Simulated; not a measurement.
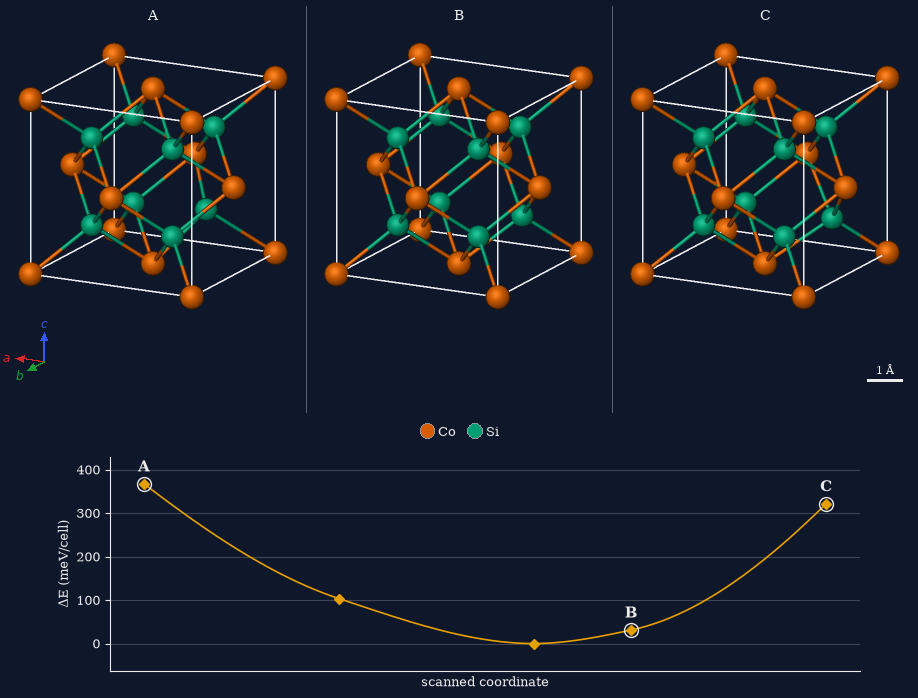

A scan of solid CoSi₂ (Fm-3m) along one coordinate. The picture is a ball-and-stick view of the cell of the calculation, seen from a free direction.

All numbers below come from DFT PBEsol, scalar-relativistic, plane waves, PAW. (plane-wave cutoff 420 eV; k-point mesh 10 × 10 × 10; occupations gaussian; smearing width 0.15 eV; no spin polarisation). Energies (free energies at the smearing named) are counted from the relaxed crystal.

Which coordinate changes from frame to frame?

Answer. A Si atom (one in each cell of 12 atoms) is moved towards the nearest copy of atom 1 (Co) at 2.300 Å, all else fixed. In the frames the displacement is −0.30 Å (A), 0.075 Å (B), 0.225 Å (C). The lowest computed point lies at the displacement 0.00 Å (0 meV/cell). The end points stand at 367 meV/cell (−0.30 Å) and 322 meV/cell (0.225 Å). A fit over the points gives a curvature at zero of about 11 eV/Å². At the highest point the shortest interatomic distance is 2.22 Å, against 2.30 Å in the reference. The distortion takes the space group from Fm-3m to R3m.

Timing: 5 of the runs behind this (PBEsol single point; inputs of 12 atoms) took 22 to 70 s of wall time each (median 52 s), on one thread of Intel Xeon 6975P-C (Granite Rapids). The hosts were shared, so the times are rough. The program was a development build.
